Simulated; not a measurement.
**Run report: PdP$_{2}$, geometry relaxation (part 1 of 2)**

PdP$_{2}$ (C2/c, 6 atoms in the cell), computed with DFT, PBE, plane waves, PAW, no spin polarisation.

The structure derives from a Materials Project entry. Figures and captions count atoms from 1; the log counts them from 0 in places.

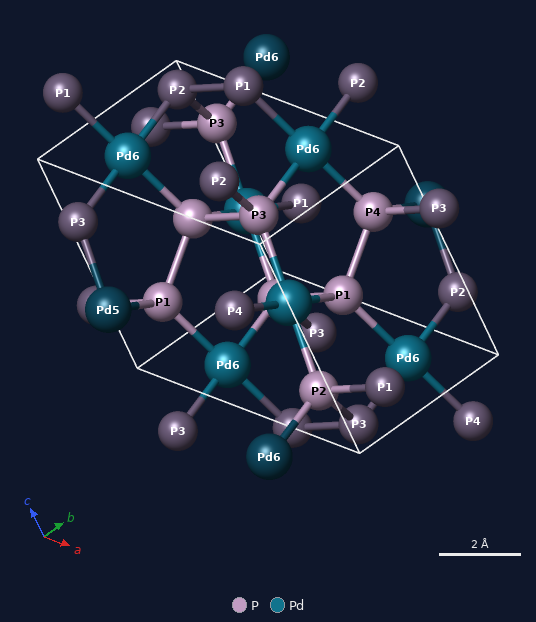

*The input geometry (ball-and-stick view of the cell 2 times as large as that of the calculation, set on its symmetry axes, seen at an oblique angle; neighbours outside the cell are drawn fainter; atoms are numbered from 1 in the order of the input). An atom can appear more than once, as a periodic image.*

### Key numbers

```json
{"quantity": "outcome", "value": "converged"}
{"quantity": "space group (tolerance 0.01 Å)", "value": "C2/c (15)"}
{"quantity": "electrons treated", "value": "56"}
{"quantity": "free energy", "value": "−16971.1941 eV"}
{"quantity": "Fermi energy", "value": "11.383 eV"}
{"quantity": "band gap", "value": "0.46 eV"}
{"quantity": "pressure", "value": "−0.02 GPa"}
{"quantity": "final volume", "value": "102.80 Å³"}
{"quantity": "largest force (length of the vector) at the end", "value": "0.003 eV/Å"}
{"quantity": "final cell", "value": "a = 4.553 Å, b = 4.553 Å, c = 5.911 Å, α = 113.66°, β = 113.66°, γ = 80.65°"}
{"quantity": "hardware", "value": "4 threads of Arm Neoverse V1, 24 GiB of memory available, shared host"}
{"quantity": "wall time", "value": "21 s (CPU time 81 s)"}
{"quantity": "peak memory", "value": "0.53 GiB"}
```

### The input
```yaml
crystal:
  lattice:
    - [3.4450072715, -2.9287274359, 0.0]
    - [3.4450072715, 2.9287274359, 0.0]
    - [-3.0907683712, 0.0, 5.0035173896]
  atoms:
    - { symbol: P, position: [0.06130202, 0.31039852, 0.33398822] }
    - { symbol: P, position: [0.68960148, 0.93869798, 0.16601178] }
    - { symbol: P, position: [0.31039852, 0.06130202, 0.83398822] }
    - { symbol: P, position: [0.93869798, 0.68960148, 0.66601178] }
    - { symbol: Pd, position: [0.5, 0.0, 0.5] }
    - { symbol: Pd, position: [0.0, 0.5, 0.0] }
kpoints:
  mp_grid: { grid: [6, 6, 6] }
hamiltonian:
  xc: pbe
scf:
  occupations: { method: fermi_dirac, width: 0.02 }
relax:
  f_tol: 0.005
  cell: {}
output:
  write_density: true
  write_potential: true
  elf: true
  volumetric_format: npy
```

Command:
```bash
dft run input.yaml --threads 4 --pin off --max-ram 5529MiB --backend cpu --events-out ev --progress --plain --runs-dir out
```

### The program's output
```
Engine: dft, aarch64-unknown-linux-gnu
Pseudopotentials: kind: paw
Pseudopotential: P, paw, valence charge 5, recommended cutoff 420 eV (normal), P.paw
Pseudopotential: Pd, paw, valence charge 18, recommended cutoff 420 eV (normal), Pd.paw
Functional definition: PBE
  parameter kappa = 0.804
  parameter beta = 0.06672455060314922
  exchange = pbe_x(kappa = kappa, mu = beta*pi^2/3)
  correlation = pbe_c(beta = beta)
Crystal: 6 atoms, lattice volume = 100.966 Å³
Basis set: ecut = 420 eV, 1979 PW (Γ), exchange–correlation on 64×64×80 points (8 copies of the dense FFT grid, shifted against one another)
Bands: 34, of which v1, the nominal top of the filled ones, is band 28 counted from 1 (27 counted from 0)
Symmetry: 4 space group operations
Space group: C2/c (ITA 15), of the structure as read, at distance tolerance 4.7e-5 Å
k-points: 68 of 216
Non-local potential: P, projectors of the file, l = 0: 2, l = 1: 2, l = 2: 2
Non-local potential: Pd, projectors of the file, l = 0: 2, l = 1: 2, l = 2: 2, l = 3: 1
PAW form: soft (Blöchl's): semilocal exchange-correlation on the pseudo side does not see the compensation charge
PAW one-centre angular grid: P, 110 points (default); XC on 64 Gauss nodes
PAW one-centre angular grid: Pd, 590 points (default); XC on 64 Gauss nodes
Initial density: superposition of atomic densities (neutral atoms: chi_scale 0, normalization atom), corrected by the library's trained network
Initial wavefunctions: pseudopotential atomic-orbital guess
Functional: x = pbe(κ = 0.804, μ = 0.2195149727645171), c = pbe(β = 0.06672455060314922)
SCF iter   1: F=—  HF=-16971.182688 eV  |F-HF|=—  |Δ(HF+E_count)|=         —  Δρ=4.29e-3  dr2=6.32e-3  ethr=1.77e-3  ⟨swp⟩=8.6  Hψ=11510  notcnv=0
preconditioner: auto → Resta (q_TF=auto, 2.473 Å⁻¹)  ε∞=9.7  [insulator: Δε(μ)=0.457 eV  Ē_g=7.940 eV  σ=0.020 eV  W_gap=1.00  n_scr=26 (ndim 8)  ℏωp=23.4 eV  f_vac=0.000  D(μ)=0.00/eV (n_scr^D=0)  ε∞_Penn≈9.7]
SCF iter   2: F=—  HF=-16971.179147 eV  |F-HF|=—  |Δ(HF+E_count)|=   3.54e-3  Δρ=2.20e-3  dr2=2.04e-3  ethr=1.13e-5  ⟨swp⟩=3.0  Hψ=4669  notcnv=0  defer=99
SCF iter   3: F=—  HF=-16971.179103 eV  |F-HF|=—  |Δ(HF+E_count)|=   4.43e-5  Δρ=4.35e-4  dr2=2.21e-4  ethr=3.64e-6  ⟨swp⟩=2.1  Hψ=4175  notcnv=0  defer=99
SCF iter   4: F=—  HF=-16971.179084 eV  |F-HF|=—  |Δ(HF+E_count)|=   1.93e-5  Δρ=1.50e-4  dr2=3.08e-5  ethr=3.94e-7  ⟨swp⟩=2.2  Hψ=3009  notcnv=0  defer=99
SCF iter   5: F=—  HF=-16971.179091 eV  |F-HF|=—  |Δ(HF+E_count)|=   7.40e-6  Δρ=5.19e-5  dr2=3.36e-6  ethr=5.49e-8  ⟨swp⟩=2.1  Hψ=3433  notcnv=0  defer=99
SCF iter   6: F=—  HF=-16971.179091 eV  |F-HF|=—  |Δ(HF+E_count)|=   3.12e-7  Δρ=1.21e-5  dr2=1.38e-7  ethr=6.00e-9  ⟨swp⟩=2.1  Hψ=3350  notcnv=0  defer=99
SCF iter   7: F=-16971.179092 eV  HF=-16971.179092 eV  |F-HF|=6.13e-9  |Δ(HF+E_count)|=   1.73e-7  Δρ=2.28e-6  dr2=6.27e-9  ethr=1.79e-10  ⟨swp⟩=10.1  Hψ=15519  notcnv=0
SCF 1 converged in 7 iterations: F = -16971.179092 eV  dr2 = 6.27e-9
  greatest PAW one-centre occupation: 0.999 electrons in one spin orbital (limit 2), on the Pd atom at site 5 (counted from 0), in its partial waves of l = 0
relax step   1: F+E_penalty+E_count = -16971.17909165 eV  Δ(F+E_penalty+E_count) = +0.000e0 eV  max|allowed force component| = 1.515e-1 eV/Å  Δτ_max = 0.0000 Å  P = +2.346 GPa  Ω = 100.966 Å³  (7 SCF iters, dr2 threshold 1.00e-7 eV, accepted)
Crystal: 6 atoms, lattice volume = 102.474 Å³
Basis set: ecut = 420 eV, 2011 PW (Γ), exchange–correlation on 64×64×80 points (8 copies of the dense FFT grid, shifted against one another)
Initial density: handed on by an earlier stage of this run
Initial wavefunctions: those handed on with the density
iter 1 solved again at ethr=2.33e-5 eV; its pass at ethr=3.10e-3 eV (dr2=1.30e-2 eV) is discarded
SCF iter   1: F=—  HF=-16971.194981 eV  |F-HF|=—  |Δ(HF+E_count)|=         —  Δρ=2.67e-3  dr2=1.34e-2  ethr=2.33e-5  ⟨swp⟩=2.2  Hψ=12543  notcnv=0
preconditioner: auto → Resta (q_TF=auto, 2.467 Å⁻¹)  ε∞=9.7  [insulator: Δε(μ)=0.481 eV  Ē_g=7.862 eV  σ=0.020 eV  W_gap=1.00  n_scr=26 (ndim 8)  ℏωp=23.2 eV  f_vac=0.000  D(μ)=0.00/eV (n_scr^D=0)  ε∞_Penn≈9.7]
SCF iter   2: F=—  HF=-16971.192967 eV  |F-HF|=—  |Δ(HF+E_count)|=   2.01e-3  Δρ=1.13e-3  dr2=2.64e-3  ethr=2.33e-5  ⟨swp⟩=2.0  Hψ=2642  notcnv=0
SCF iter   3: F=—  HF=-16971.192404 eV  |F-HF|=—  |Δ(HF+E_count)|=   5.64e-4  Δρ=2.80e-4  dr2=1.64e-4  ethr=4.72e-6  ⟨swp⟩=2.5  Hψ=3486  notcnv=0
SCF iter   4: F=—  HF=-16971.192367 eV  |F-HF|=—  |Δ(HF+E_count)|=   3.66e-5  Δρ=5.14e-5  dr2=3.12e-6  ethr=2.93e-7  ⟨swp⟩=2.1  Hψ=3409  notcnv=0
iter 5 did not close the SCF: its close was put off for the readings that it lacked (scf_convergence_deferred on its scf_iter line)
SCF iter   5: F=-16971.192367 eV  HF=-16971.192367 eV  |F-HF|=4.31e-8  |Δ(HF+E_count)|=   1.30e-7  Δρ=1.24e-5  dr2=1.61e-7  ethr=5.58e-9  ⟨swp⟩=2.0  Hψ=3674  notcnv=0
SCF iter   6: F=-16971.192367 eV  HF=-16971.192367 eV  |F-HF|=1.50e-9  |Δ(HF+E_count)|=   6.63e-8  Δρ=2.60e-6  dr2=9.52e-9  ethr=2.87e-10  ⟨swp⟩=9.7  Hψ=17848  notcnv=0
SCF 2 converged in 6 iterations: F = -16971.192367 eV  dr2 = 9.52e-9
relax step   2: F+E_penalty+E_count = -16971.19236699 eV  Δ(F+E_penalty+E_count) = -1.328e-2 eV  max|allowed force component| = 7.864e-2 eV/Å  Δτ_max = 0.0024 Å  P = +0.427 GPa  Ω = 102.474 Å³  energy of the carried Pulay correction = -4.414e-4 eV  (6 SCF iters, dr2 threshold 6.00e-7 eV, accepted)
Crystal: 6 atoms, lattice volume = 102.740 Å³
iter 1 solved again at ethr=6.80e-7 eV; its pass at ethr=3.10e-3 eV (dr2=3.81e-4 eV) is discarded
SCF iter   1: F=—  HF=-16971.193599 eV  |F-HF|=—  |Δ(HF+E_count)|=         —  Δρ=5.71e-4  dr2=4.40e-4  ethr=6.80e-7  ⟨swp⟩=3.0  Hψ=11858  notcnv=0
preconditioner: auto → Resta (q_TF=auto, 2.466 Å⁻¹)  ε∞=9.8  [insulator: Δε(μ)=0.456 eV  Ē_g=7.826 eV  σ=0.020 eV  W_gap=1.00  n_scr=26 (ndim 8)  ℏωp=23.2 eV  f_vac=0.000  D(μ)=0.00/eV (n_scr^D=0)  ε∞_Penn≈9.8]
SCF iter   2: F=—  HF=-16971.193541 eV  |F-HF|=—  |Δ(HF+E_count)|=   5.79e-5  Δρ=2.89e-4  dr2=1.07e-4  ethr=6.80e-7  ⟨swp⟩=1.2  Hψ=2353  notcnv=0
SCF iter   3: F=—  HF=-16971.193519 eV  |F-HF|=—  |Δ(HF+E_count)|=   2.23e-5  Δρ=6.68e-5  dr2=7.29e-6  ethr=1.91e-7  ⟨swp⟩=2.7  Hψ=3655  notcnv=0
iter 4 did not close the SCF: its close was put off for the readings that it lacked (scf_convergence_deferred on its scf_iter line)
SCF iter   4: F=-16971.193518 eV  HF=-16971.193518 eV  |F-HF|=1.08e-8  |Δ(HF+E_count)|=   1.24e-6  Δρ=1.51e-5  dr2=2.84e-7  ethr=1.30e-8  ⟨swp⟩=2.3  Hψ=3357  notcnv=0
iter 5 did not close the SCF: its close was put off for the readings that it lacked (scf_convergence_deferred on its scf_iter line)
SCF iter   5: F=-16971.193518 eV  HF=-16971.193518 eV  |F-HF|=1.04e-8  |Δ(HF+E_count)|=   3.80e-8  Δρ=4.05e-6  dr2=2.00e-8  ethr=5.08e-10  ⟨swp⟩=2.0  Hψ=3703  notcnv=0
SCF iter   6: F=-16971.193518 eV  HF=-16971.193518 eV  |F-HF|=7.46e-10  |Δ(HF+E_count)|=   1.30e-8  Δρ=9.89e-7  dr2=1.79e-9  ethr=3.57e-11  ⟨swp⟩=7.4  Hψ=14849  notcnv=0
SCF 3 converged in 6 iterations: F = -16971.193518 eV  dr2 = 1.79e-9
relax step   3: F+E_penalty+E_count = -16971.19351771 eV  Δ(F+E_penalty+E_count) = -1.151e-3 eV  max|allowed force component| = 9.879e-3 eV/Å  Δτ_max = 0.0041 Å  P = +0.014 GPa  Ω = 102.740 Å³  energy of the carried Pulay correction = -5.185e-4 eV  (6 SCF iters, dr2 threshold 6.00e-7 eV, accepted)
Crystal: 6 atoms, lattice volume = 102.798 Å³
iter 1 solved again at ethr=6.48e-8 eV; its pass at ethr=3.10e-3 eV (dr2=3.63e-5 eV) is discarded
SCF iter   1: F=—  HF=-16971.193577 eV  |F-HF|=—  |Δ(HF+E_count)|=         —  Δρ=1.76e-4  dr2=3.24e-5  ethr=6.48e-8  ⟨swp⟩=3.0  Hψ=12088  notcnv=0
preconditioner: auto → Resta (q_TF=auto, 2.466 Å⁻¹)  ε∞=9.8  [insulator: Δε(μ)=0.462 eV  Ē_g=7.822 eV  σ=0.020 eV  W_gap=1.00  n_scr=26 (ndim 8)  ℏωp=23.2 eV  f_vac=0.000  D(μ)=0.00/eV (n_scr^D=0)  ε∞_Penn≈9.8]
SCF iter   2: F=—  HF=-16971.193576 eV  |F-HF|=—  |Δ(HF+E_count)|=   8.15e-7  Δρ=9.34e-5  dr2=9.06e-6  ethr=5.79e-8  ⟨swp⟩=1.1  Hψ=2376  notcnv=0
SCF iter   3: F=—  HF=-16971.193575 eV  |F-HF|=—  |Δ(HF+E_count)|=   1.39e-6  Δρ=1.17e-5  dr2=1.51e-7  ethr=1.62e-8  ⟨swp⟩=2.1  Hψ=3546  notcnv=0
iter 4 did not close the SCF: its close was put off for the readings that it lacked (scf_convergence_deferred on its scf_iter line)
SCF iter   4: F=-16971.193575 eV  HF=-16971.193575 eV  |F-HF|=4.13e-9  |Δ(HF+E_count)|=   1.06e-8  Δρ=3.42e-6  dr2=8.10e-9  ethr=2.69e-10  ⟨swp⟩=2.1  Hψ=3629  notcnv=0
iter 5 did not close the SCF: its close was put off for the readings that it lacked (scf_convergence_deferred on its scf_iter line)
SCF iter   5: F=-16971.193575 eV  HF=-16971.193575 eV  |F-HF|=1.31e-10  |Δ(HF+E_count)|=   4.85e-9  Δρ=6.16e-7  dr2=3.96e-10  ethr=1.45e-11  ⟨swp⟩=2.0  Hψ=3593  notcnv=0
SCF iter   6: F=-16971.193575 eV  HF=-16971.193575 eV  |F-HF|=1.09e-11  |Δ(HF+E_count)|=  2.29e-10  Δρ=1.56e-7  dr2=3.72e-11  ethr=1.00e-12  ⟨swp⟩=6.0  Hψ=13309  notcnv=0
SCF 4 converged in 6 iterations: F = -16971.193575 eV  dr2 = 3.72e-11
  greatest PAW one-centre occupation: 0.999 electrons in one spin orbital (limit 2), on the Pd atom at site 4 (counted from 0), in its partial waves of l = 0
relax step   4: F+E_penalty+E_count = -16971.19357458 eV  Δ(F+E_penalty+E_count) = -5.687e-5 eV  max|allowed force component| = 2.454e-3 eV/Å  Δτ_max = 0.0011 Å  P = -0.023 GPa  Ω = 102.798 Å³  energy of the carried Pulay correction = -5.353e-4 eV  (6 SCF iters, accepted)
Initial wavefunctions: pseudopotential atomic-orbital guess (no wavefunctions were taken with the density)
iter 1 solved again at ethr=3.04e-7 eV; its pass at ethr=3.10e-3 eV (dr2=1.70e-4 eV) is discarded
SCF iter   1: F=—  HF=-16971.193953 eV  |F-HF|=—  |Δ(HF+E_count)|=         —  Δρ=1.33e-4  dr2=5.19e-7  ethr=3.04e-7  ⟨swp⟩=4.0  Hψ=18278  notcnv=0
preconditioner: auto → Resta (q_TF=auto, 2.466 Å⁻¹)  ε∞=9.8  [insulator: Δε(μ)=0.461 eV  Ē_g=7.821 eV  σ=0.020 eV  W_gap=1.00  n_scr=26 (ndim 8)  ℏωp=23.2 eV  f_vac=0.000  D(μ)=0.00/eV (n_scr^D=0)  ε∞_Penn≈9.8]
SCF iter   2: F=—  HF=-16971.194072 eV  |F-HF|=—  |Δ(HF+E_count)|=   1.19e-4  Δρ=6.75e-5  dr2=1.32e-7  ethr=9.27e-10  ⟨swp⟩=3.2  Hψ=4247  notcnv=0
SCF iter   3: F=—  HF=-16971.194113 eV  |F-HF|=—  |Δ(HF+E_count)|=   4.07e-5  Δρ=3.08e-6  dr2=1.43e-9  ethr=2.36e-10  ⟨swp⟩=2.5  Hψ=4233  notcnv=0
SCF iter   4: F=—  HF=-16971.194113 eV  |F-HF|=—  |Δ(HF+E_count)|=   6.86e-8  Δρ=5.97e-7  dr2=1.54e-10  ethr=2.55e-12  ⟨swp⟩=2.6  Hψ=3437  notcnv=0
iter 5 did not close the SCF: its close was put off for the readings that it lacked (scf_convergence_deferred on its scf_iter line)
SCF iter   5: F=-16971.194113 eV  HF=-16971.194113 eV  |F-HF|=0.00e0  |Δ(HF+E_count)|=   1.41e-9  Δρ=6.39e-8  dr2=7.10e-12  ethr=1.00e-12  ⟨swp⟩=1.0  Hψ=2314  notcnv=0
SCF iter   6: F=-16971.194113 eV  HF=-16971.194113 eV  |F-HF|=0.00e0  |Δ(HF+E_count)|=  7.28e-12  Δρ=1.98e-8  dr2=4.11e-13  ethr=1.00e-12  ⟨swp⟩=6.6  Hψ=12454  notcnv=0
SCF 5 converged in 6 iterations: F = -16971.194113 eV  dr2 = 4.11e-13
relax step   5: F+E_penalty+E_count = -16971.19411299 eV  Δ(F+E_penalty+E_count) = -5.384e-4 eV  max|allowed force component| = 2.452e-3 eV/Å  Δτ_max = 0.0000 Å  P = -0.022 GPa  Ω = 102.798 Å³  stress off target by 4.21e-2 GPa  SCF on the basis re-selected at this cell (its energy is not comparable with the rows above)  (6 SCF iters)
```

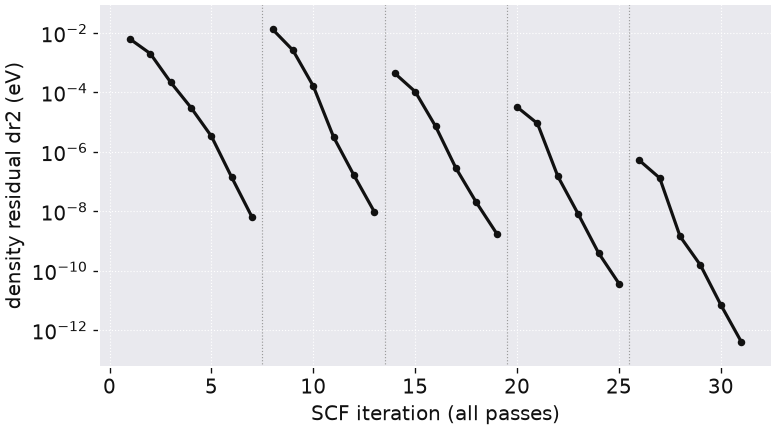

*Convergence of the self-consistent field: density residual dr2 against the SCF iteration. The dotted lines part the SCF passes of the relaxation: geometry steps, rejected trials and re-solves on a re-selected basis.*

The 5 passes take 6 to 7 iterations each, 31 in all.

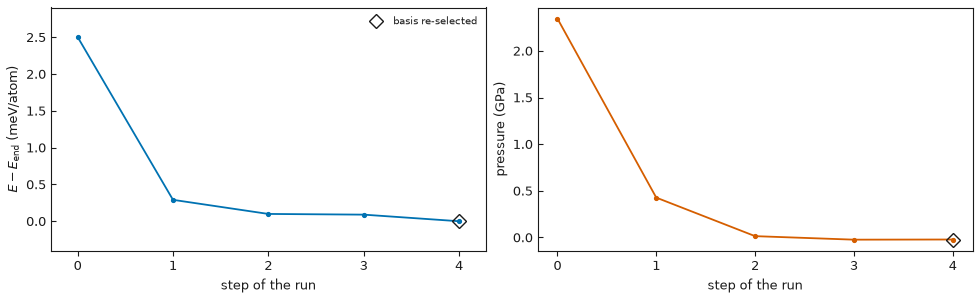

*Progress of the relaxation, step by step (the first geometry is step 0 here and step 1 in the log).*

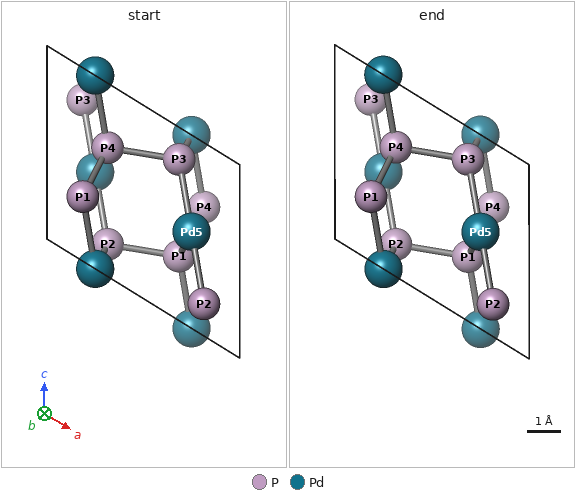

*Before (left) and after (right) the relaxation, at one scale (ball-and-stick view of the cell 2 times as large as that of the calculation, set on its symmetry axes, along the b axis).*

The largest moves relative to the cell, 0.006 Å, are those of P1, P2, P3 and P4. Pd stays in place. Cell: a 6.890 → 6.942 Å (+0.8 %), b 5.857 → 5.893 Å (+0.6 %), c 5.881 → 5.911 Å (+0.5 %). Volume +1.8 %. Among the contacts that change: P1–P4 2.223 → 2.244 Å, P1–P2 2.208 → 2.228 Å, P1–Pd5 2.347 → 2.357 Å. The space group stays C2/c (No. 15). Over 3 geometry steps the energy falls by 2.4 meV per atom. Largest force component: 0.15 eV/Å at the start, 0.0025 eV/Å at the end. Pressure: 2.35 GPa at the start and −0.02 GPa at the end. A last SCF at the same geometry on a re-selected plane-wave basis shifts the energy by −0.1 meV per atom. (Atoms are counted from 1 in the order of the input.)
